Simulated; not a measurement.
System: KNbO₃, space group P4mm (No. 99).

The given structure:
```
K Nb O
1.0
     3.96941    0.00000    0.00000
     0.00000    3.96941    0.00000
     0.00000    0.00000    4.06682
K Nb O
1 1 3
Direct
  0.00000 0.00000 0.01596
  0.50000 0.50000 0.50107
  0.50000 0.50000 0.04378
  0.50000 0.00000 0.54060
  0.00000 0.50000 0.54060
```

Method: perturbation theory at the zone centre of a relaxed insulator, optical modes (intensities summed over a level), dielectric tensors and Born charges, a negative frequency is imaginary, spin-unpolarised plane waves. Level: PBEsol.

- periodic directions: 3
- potentials: PAW
- wave cutoff: 420 eV
- k mesh: 6×6×6

Describe the result: the infrared spectrum of the zone-centre phonons.

Two modes are imaginary, the softest at 119.7i cm⁻¹, so the structure is dynamically unstable. The strongest infrared line is at 491.9 cm⁻¹, followed by 586.3 (72 % of it), 295.7 (55 % of it) and 179.7 (9 % of it).

```csv
frequency (cm⁻¹),degeneracy,infrared ((debye/Å)²/amu)
-119.7,2,147
176.6,1,1.25
179.7,2,4.16
260.2,2,1.59
266.2,1,0
295.7,1,25.9
491.9,2,46.7
586.3,1,33.7
```

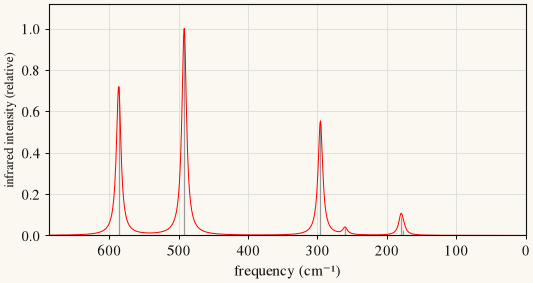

Lines are broadened by Lorentzians of 8 cm⁻¹ full width; the spectrum is scaled to its strongest line. These are zero-field (TO) frequencies; inactive modes don't show. Modes with imaginary frequency are left out of the spectrum.

Caveats: response not fully shown to be converged on the k mesh.

The PBEsol phonon run behind this took 77 s on 4 threads of Arm Neoverse V1, with a peak memory of 0.99 GiB. The command was `dft run input.yaml --threads 4 --pin off --max-ram 7372MiB --backend cpu --events-out ev --progress --plain --runs-dir out`. The host was shared with other jobs. The program was a development build.
